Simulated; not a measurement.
**Ge₇H₂: geometry relaxation (part 2 of 3)**

Ge₇H₂ (slab, 36 atoms in the cell); DFT LDA, scalar-relativistic, plane waves, PAW; cutoff 420 eV, 3×3×1 k-mesh, Gaussian smearing of 0.05 eV. The structure derives from an entry of the Crystallography Open Database. The run did not end well. The input holds or restrains some coordinates.

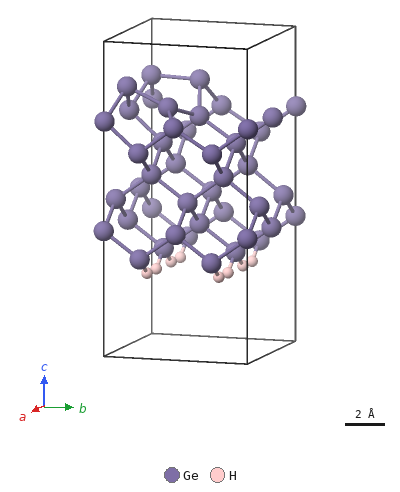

Fig. 1: The geometry at step 5 of the log (ball-and-stick view of the cell of the calculation, with the vacuum cut short, seen slightly off an axis).

### What the program printed, continued
```
SCF iter   1: F=—  HF=-118156.940589 eV  |F-HF|=—  |Δ(HF+E_count)|=         —  Δρ=8.08e-4  dr2=1.62e-2  ethr=5.26e-5  p=-0.130 e·Å  D=-1.67e-2 V/Å  ΔV_dip=0.37 eV  dr2_dipole=6.83e-5  V_vac-E_F(+/−)=5.04/4.67 eV  ⟨swp⟩=3.0  Hψ=1427  notcnv=0  defer=127
efield: sawtooth ramp at fractional position 0.8805 (handed on by an earlier solve), width 0.0400; the density the first Hamiltonian is built on has a dipole p = -0.130 e·Å; the dipole correction subtracts the counter field D = -1.67e-2 V/Å, which shifts the + side's vacuum level by +0.37 eV against the − side's; the planar-averaged density in the ramp window peaks in size at 6.3e-6 e/Å³
preconditioner: auto → LDOS  [insulator: Δε(μ)=0.104 eV  Ē_g=21.861 eV  σ=0.050 eV  W_gap=0.77  n_scr=242 (ndim 8)  ℏωp=19.8 eV  f_vac=0.491  D(μ)=10.61/eV (n_scr^D=48)  ε∞_Penn≈1.8  β→1.0]
SCF iter   2: F=—  HF=-118156.939149 eV  |F-HF|=—  |Δ(HF+E_count)|=   1.44e-3  Δρ=3.83e-4  dr2=7.00e-3  ethr=4.06e-6  p=-0.131 e·Å  D=-1.69e-2 V/Å  ΔV_dip=0.37 eV  dr2_dipole=1.97e-4  V_vac-E_F(+/−)=5.04/4.66 eV  ⟨swp⟩=2.0  Hψ=1904  notcnv=0  defer=127
SCF iter   3: F=—  HF=-118156.938440 eV  |F-HF|=—  |Δ(HF+E_count)|=   7.09e-4  Δρ=2.53e-4  dr2=3.57e-3  ethr=1.75e-6  p=-0.130 e·Å  D=-1.67e-2 V/Å  ΔV_dip=0.37 eV  dr2_dipole=7.13e-5  V_vac-E_F(+/−)=5.04/4.67 eV  ⟨swp⟩=2.0  Hψ=1634  notcnv=0  defer=127
SCF iter   4: F=—  HF=-118156.938053 eV  |F-HF|=—  |Δ(HF+E_count)|=   3.87e-4  Δρ=1.74e-4  dr2=1.32e-3  ethr=8.91e-7  p=-0.132 e·Å  D=-1.71e-2 V/Å  ΔV_dip=0.38 eV  dr2_dipole=1.85e-5  V_vac-E_F(+/−)=5.04/4.66 eV  ⟨swp⟩=2.0  Hψ=1008  notcnv=0  defer=127
SCF iter   5: F=—  HF=-118156.937904 eV  |F-HF|=—  |Δ(HF+E_count)|=   1.49e-4  Δρ=8.59e-5  dr2=3.70e-4  ethr=3.29e-7  p=-0.132 e·Å  D=-1.70e-2 V/Å  ΔV_dip=0.38 eV  dr2_dipole=2.09e-5  V_vac-E_F(+/−)=5.04/4.66 eV  ⟨swp⟩=2.0  Hψ=1020  notcnv=0  defer=127
SCF iter   6: F=—  HF=-118156.938099 eV  |F-HF|=—  |Δ(HF+E_count)|=   1.96e-4  Δρ=2.96e-5  dr2=3.42e-5  ethr=9.24e-8  p=-0.132 e·Å  D=-1.71e-2 V/Å  ΔV_dip=0.38 eV  dr2_dipole=2.21e-6  V_vac-E_F(+/−)=5.04/4.66 eV  ⟨swp⟩=2.0  Hψ=1055  notcnv=0  defer=127
SCF iter   7: F=—  HF=-118156.938097 eV  |F-HF|=—  |Δ(HF+E_count)|=   2.29e-6  Δρ=1.17e-5  dr2=4.17e-6  ethr=8.55e-9  p=-0.132 e·Å  D=-1.71e-2 V/Å  ΔV_dip=0.38 eV  dr2_dipole=6.92e-7  V_vac-E_F(+/−)=5.04/4.66 eV  ⟨swp⟩=2.0  Hψ=1094  notcnv=0  defer=127
SCF iter   8: F=-118156.938098 eV  HF=-118156.938099 eV  |F-HF|=7.04e-7  |Δ(HF+E_count)|=   1.69e-6  Δρ=4.41e-6  dr2=8.31e-7  ethr=2.99e-10  p=-0.132 e·Å  D=-1.71e-2 V/Å  ΔV_dip=0.38 eV  dr2_dipole=1.82e-7  V_vac-E_F(+/−)=5.04/4.66 eV  ⟨swp⟩=11.2  Hψ=3947  notcnv=0
SCF 4 converged in 8 iterations: F = -118156.938098 eV  dr2 = 8.31e-7
relax step   4: F+E_penalty+E_count = -118156.93809802 eV  Δ(F+E_penalty+E_count) = -3.370e-3 eV  max|allowed force component| = 4.984e-2 eV/Å  Δτ_max = 0.0530 Å  (8 SCF iters, dr2 threshold 1.20e-6 eV, accepted)
SCF iter   1: F=—  HF=-118156.968214 eV  |F-HF|=—  |Δ(HF+E_count)|=         —  Δρ=1.85e-3  dr2=1.23e-1  ethr=1.43e-4  p=-0.132 e·Å  D=-1.71e-2 V/Å  ΔV_dip=0.38 eV  dr2_dipole=1.72e-3  V_vac-E_F(+/−)=5.03/4.65 eV  ⟨swp⟩=3.5  Hψ=1513  notcnv=0  defer=127
efield: sawtooth ramp at fractional position 0.8805 (handed on by an earlier solve), width 0.0400; the density the first Hamiltonian is built on has a dipole p = -0.132 e·Å; the dipole correction subtracts the counter field D = -1.71e-2 V/Å, which shifts the + side's vacuum level by +0.38 eV against the − side's; the planar-averaged density in the ramp window peaks in size at 2.5e-6 e/Å³
preconditioner: auto → LDOS  [insulator: Δε(μ)=0.060 eV  Ē_g=21.873 eV  σ=0.050 eV  W_gap=0.59  n_scr=242 (ndim 8)  ℏωp=19.8 eV  f_vac=0.492  D(μ)=11.42/eV (n_scr^D=48)  ε∞_Penn≈1.8  β→1.0]
SCF iter   2: F=—  HF=-118156.956916 eV  |F-HF|=—  |Δ(HF+E_count)|=   1.13e-2  Δρ=1.02e-3  dr2=2.98e-2  ethr=3.07e-5  p=-0.138 e·Å  D=-1.78e-2 V/Å  ΔV_dip=0.40 eV  dr2_dipole=1.09e-3  V_vac-E_F(+/−)=5.04/4.64 eV  ⟨swp⟩=2.0  Hψ=1433  notcnv=0  defer=127
SCF iter   3: F=—  HF=-118156.952556 eV  |F-HF|=—  |Δ(HF+E_count)|=   4.36e-3  Δρ=7.05e-4  dr2=2.00e-2  ethr=7.45e-6  p=-0.134 e·Å  D=-1.73e-2 V/Å  ΔV_dip=0.38 eV  dr2_dipole=4.32e-4  V_vac-E_F(+/−)=5.04/4.65 eV  ⟨swp⟩=2.0  Hψ=1147  notcnv=0  defer=127
SCF iter   4: F=—  HF=-118156.950225 eV  |F-HF|=—  |Δ(HF+E_count)|=   2.33e-3  Δρ=2.90e-4  dr2=3.80e-3  ethr=4.99e-6  p=-0.137 e·Å  D=-1.76e-2 V/Å  ΔV_dip=0.39 eV  dr2_dipole=2.55e-4  V_vac-E_F(+/−)=5.04/4.65 eV  ⟨swp⟩=2.0  Hψ=1133  notcnv=0  defer=127
SCF iter   5: F=—  HF=-118156.949823 eV  |F-HF|=—  |Δ(HF+E_count)|=   4.02e-4  Δρ=1.26e-4  dr2=8.54e-4  ethr=9.51e-7  p=-0.134 e·Å  D=-1.73e-2 V/Å  ΔV_dip=0.38 eV  dr2_dipole=3.76e-5  V_vac-E_F(+/−)=5.04/4.66 eV  ⟨swp⟩=2.0  Hψ=1135  notcnv=0  defer=127
SCF iter   6: F=—  HF=-118156.949727 eV  |F-HF|=—  |Δ(HF+E_count)|=   9.63e-5  Δρ=4.39e-5  dr2=8.90e-5  ethr=2.14e-7  p=-0.135 e·Å  D=-1.74e-2 V/Å  ΔV_dip=0.39 eV  dr2_dipole=1.63e-5  V_vac-E_F(+/−)=5.04/4.66 eV  ⟨swp⟩=2.0  Hψ=1044  notcnv=0  defer=127
SCF iter   7: F=—  HF=-118156.949939 eV  |F-HF|=—  |Δ(HF+E_count)|=   2.12e-4  Δρ=2.21e-5  dr2=3.11e-5  ethr=2.23e-8  p=-0.134 e·Å  D=-1.73e-2 V/Å  ΔV_dip=0.38 eV  dr2_dipole=5.36e-6  V_vac-E_F(+/−)=5.04/4.66 eV  ⟨swp⟩=2.0  Hψ=1199  notcnv=0  defer=127
SCF iter   8: F=—  HF=-118156.949941 eV  |F-HF|=—  |Δ(HF+E_count)|=   1.01e-6  Δρ=1.09e-5  dr2=8.40e-6  ethr=7.78e-9  p=-0.134 e·Å  D=-1.73e-2 V/Å  ΔV_dip=0.38 eV  dr2_dipole=1.85e-6  V_vac-E_F(+/−)=5.04/4.66 eV  ⟨swp⟩=2.0  Hψ=1156  notcnv=0  defer=127
SCF iter   9: F=—  HF=-118156.949940 eV  |F-HF|=—  |Δ(HF+E_count)|=   8.76e-7  Δρ=6.20e-6  dr2=2.51e-6  ethr=2.10e-9  p=-0.134 e·Å  D=-1.72e-2 V/Å  ΔV_dip=0.38 eV  dr2_dipole=3.59e-7  V_vac-E_F(+/−)=5.04/4.66 eV  ⟨swp⟩=2.0  Hψ=993  notcnv=0  defer=127
SCF iter  10: F=—  HF=-118156.949940 eV  |F-HF|=—  |Δ(HF+E_count)|=   2.55e-8  Δρ=3.28e-6  dr2=4.72e-7  ethr=6.26e-10  p=-0.133 e·Å  D=-1.72e-2 V/Å  ΔV_dip=0.38 eV  dr2_dipole=7.42e-8  V_vac-E_F(+/−)=5.04/4.66 eV  ⟨swp⟩=2.0  Hψ=973  notcnv=0  defer=127
SCF iter  11: F=—  HF=-118156.949940 eV  |F-HF|=—  |Δ(HF+E_count)|=   8.81e-8  Δρ=1.49e-6  dr2=1.06e-7  ethr=1.18e-10  p=-0.133 e·Å  D=-1.72e-2 V/Å  ΔV_dip=0.38 eV  dr2_dipole=9.63e-9  V_vac-E_F(+/−)=5.04/4.66 eV  ⟨swp⟩=2.0  Hψ=1134  notcnv=0  defer=127
SCF iter  12: F=-118156.949940 eV  HF=-118156.949940 eV  |F-HF|=4.53e-9  |Δ(HF+E_count)|=   8.06e-9  Δρ=5.50e-7  dr2=1.20e-8  ethr=2.50e-11  p=-0.133 e·Å  D=-1.72e-2 V/Å  ΔV_dip=0.38 eV  dr2_dipole=1.22e-9  V_vac-E_F(+/−)=5.04/4.66 eV  ⟨swp⟩=12.5  Hψ=4015  notcnv=0
SCF 5 converged in 12 iterations: F = -118156.949940 eV  dr2 = 1.20e-8
relax step   5: F+E_penalty+E_count = -118156.94993968 eV  Δ(F+E_penalty+E_count) = -1.184e-2 eV  max|allowed force component| = 1.767e-1 eV/Å  Δτ_max = 0.1111 Å  (12 SCF iters, accepted)
SCF iter   1: F=—  HF=-118157.074982 eV  |F-HF|=—  |Δ(HF+E_count)|=         —  Δρ=2.71e-3  dr2=3.18e-1  ethr=8.24e-4  p=-0.133 e·Å  D=-1.72e-2 V/Å  ΔV_dip=0.38 eV  dr2_dipole=3.90e-2  V_vac-E_F(+/−)=4.94/4.56 eV  ⟨swp⟩=4.0  Hψ=1629  notcnv=0  defer=124
efield: sawtooth ramp at fractional position 0.8805 (handed on by an earlier solve), width 0.0400; the density the first Hamiltonian is built on has a dipole p = -0.133 e·Å; the dipole correction subtracts the counter field D = -1.72e-2 V/Å, which shifts the + side's vacuum level by +0.38 eV against the − side's; the planar-averaged density in the ramp window peaks in size at 5.1e-6 e/Å³
preconditioner: auto → LDOS  [metal: Δε(μ)=0.030 eV  Ē_g=21.886 eV  σ=0.050 eV  W_gap=0.33  n_scr=242 (ndim 8)  ℏωp=19.8 eV  f_vac=0.494  D(μ)=9.31/eV (n_scr^D=26)  β→1.0]
SCF iter   2: F=—  HF=-118157.051246 eV  |F-HF|=—  |Δ(HF+E_count)|=   2.37e-2  Δρ=1.69e-3  dr2=1.36e-1  ethr=7.95e-5  p=-0.130 e·Å  D=-1.68e-2 V/Å  ΔV_dip=0.37 eV  dr2_dipole=3.84e-3  V_vac-E_F(+/−)=4.98/4.60 eV  ⟨swp⟩=2.0  Hψ=1409  notcnv=0  defer=127
SCF iter   3: F=—  HF=-118157.038224 eV  |F-HF|=—  |Δ(HF+E_count)|=   1.30e-2  Δρ=1.37e-3  dr2=1.01e-1  ethr=3.39e-5  p=-0.132 e·Å  D=-1.70e-2 V/Å  ΔV_dip=0.38 eV  dr2_dipole=1.37e-2  V_vac-E_F(+/−)=4.98/4.60 eV  ⟨swp⟩=2.0  Hψ=1188  notcnv=0  defer=127
SCF iter   4: F=—  HF=-118157.027766 eV  |F-HF|=—  |Δ(HF+E_count)|=   1.05e-2  Δρ=7.24e-4  dr2=3.09e-2  ethr=2.52e-5  p=-0.126 e·Å  D=-1.63e-2 V/Å  ΔV_dip=0.36 eV  dr2_dipole=1.59e-3  V_vac-E_F(+/−)=4.99/4.63 eV  ⟨swp⟩=2.0  Hψ=1227  notcnv=0  defer=127
SCF iter   5: F=—  HF=-118157.023747 eV  |F-HF|=—  |Δ(HF+E_count)|=   4.02e-3  Δρ=3.15e-4  dr2=4.49e-3  ethr=7.73e-6  p=-0.125 e·Å  D=-1.61e-2 V/Å  ΔV_dip=0.36 eV  dr2_dipole=1.87e-4  V_vac-E_F(+/−)=5.00/4.64 eV  ⟨swp⟩=2.0  Hψ=1027  notcnv=0  defer=127
SCF iter   6: F=—  HF=-118157.023225 eV  |F-HF|=—  |Δ(HF+E_count)|=   5.23e-4  Δρ=1.06e-4  dr2=6.00e-4  ethr=1.12e-6  p=-0.121 e·Å  D=-1.56e-2 V/Å  ΔV_dip=0.35 eV  dr2_dipole=1.17e-5  V_vac-E_F(+/−)=5.00/4.65 eV  ⟨swp⟩=2.0  Hψ=1148  notcnv=0  defer=127
SCF iter   7: F=—  HF=-118157.023205 eV  |F-HF|=—  |Δ(HF+E_count)|=   1.99e-5  Δρ=5.29e-5  dr2=1.32e-4  ethr=1.50e-7  p=-0.121 e·Å  D=-1.56e-2 V/Å  ΔV_dip=0.35 eV  dr2_dipole=1.61e-5  V_vac-E_F(+/−)=4.99/4.65 eV  ⟨swp⟩=2.0  Hψ=1050  notcnv=0  defer=127
SCF iter   8: F=—  HF=-118157.023210 eV  |F-HF|=—  |Δ(HF+E_count)|=   4.77e-6  Δρ=2.32e-5  dr2=2.97e-5  ethr=3.29e-8  p=-0.120 e·Å  D=-1.55e-2 V/Å  ΔV_dip=0.34 eV  dr2_dipole=2.69e-6  V_vac-E_F(+/−)=4.99/4.65 eV  ⟨swp⟩=2.0  Hψ=1018  notcnv=0  defer=127
```

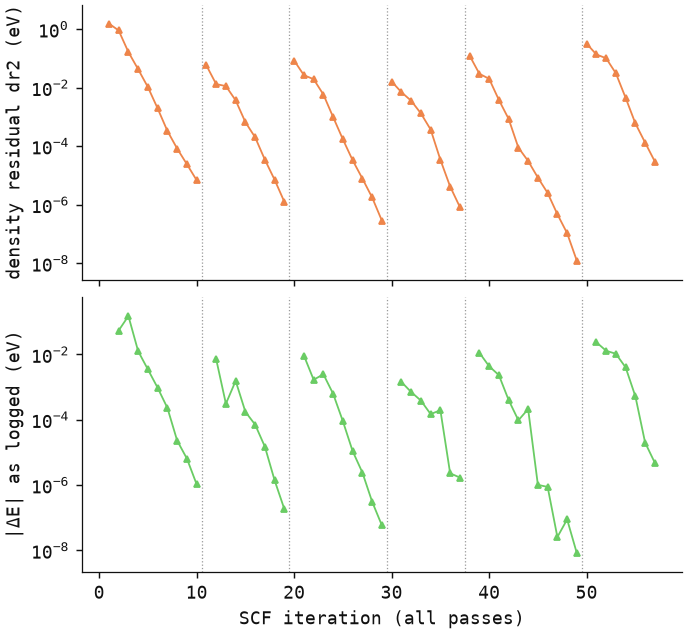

Fig. 2: Convergence of the self-consistent field: density residual dr2 and size of the energy change against the SCF iteration. Dotted lines part the SCF passes that the log prints in full.

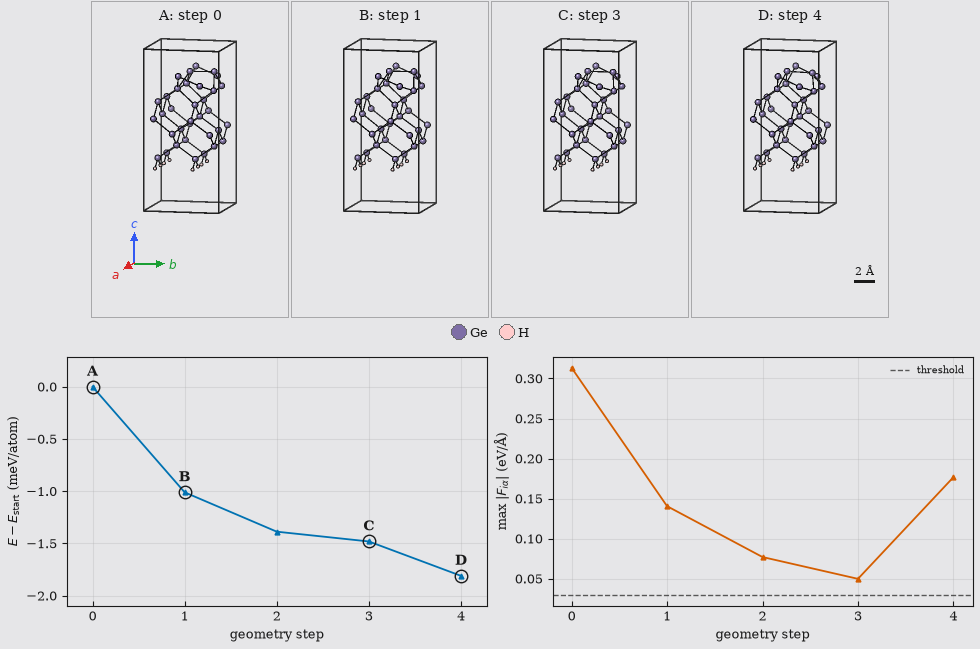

Fig. 3: Frames of the restrained relaxation (ball-and-stick view of the cell of the calculation, with the vacuum cut short (origin shifted), seen slightly off an axis) above the curves, on which the letters mark them (the first geometry is step 0 here and step 1 in the log).

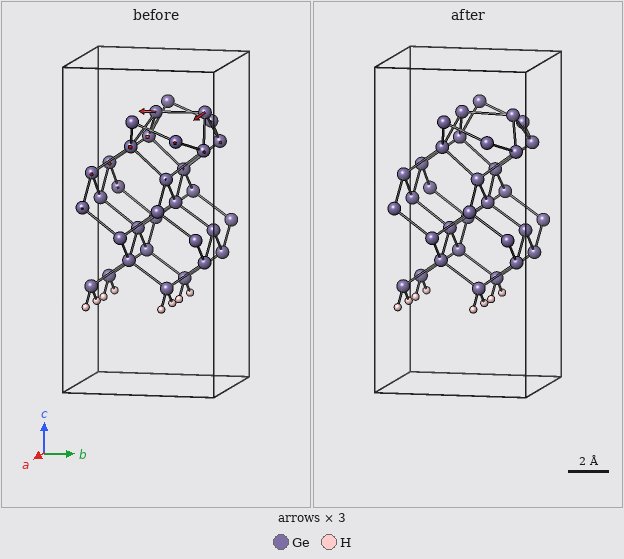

Fig. 4: Before (left) and after (right) the restrained relaxation, at one scale (ball-and-stick view of the cell of the calculation, with the vacuum cut short (origin shifted), seen slightly off an axis). The red arrows give the displacements, magnified 3 times. The run was cut off at its time limit before the relaxation converged, so the last structure is only a point on the way. The atom that moves furthest is Ge25 (0.31 Å). H stays in place. The lattice vectors keep their values. Among the contacts that change: Ge25–Ge26 2.575 → 2.680 Å, Ge21–Ge25 2.672 → 2.572 Å, Ge21–Ge27 2.557 → 2.642 Å, Ge9–Ge13 2.507 → 2.471 Å. Among the angles that change: Ge22–Ge26–Ge25 97.3° → 105.0°, Ge21–Ge25–Ge26 109.2° → 101.7°, Ge18–Ge22–Ge26 110.3° → 103.7°. The energy falls by 1.8 meV per atom in 4 geometry steps. The largest force component left free by the constraints goes from 0.31 to 0.18 eV/Å. (Atoms are counted from 1 in the order of the input.)

Timing: the LDA relaxation behind this (36 atoms in its input) was stopped at its time limit after 7 min of wall time on 4 threads of Arm Neoverse V1, with a peak memory of 5 GiB. Command: `dft run input.yaml --threads 4 --pin off --max-ram 12288MiB --backend cpu --events-out ev --progress --plain --runs-dir out`. The host was shared with other jobs. The program was a development build.
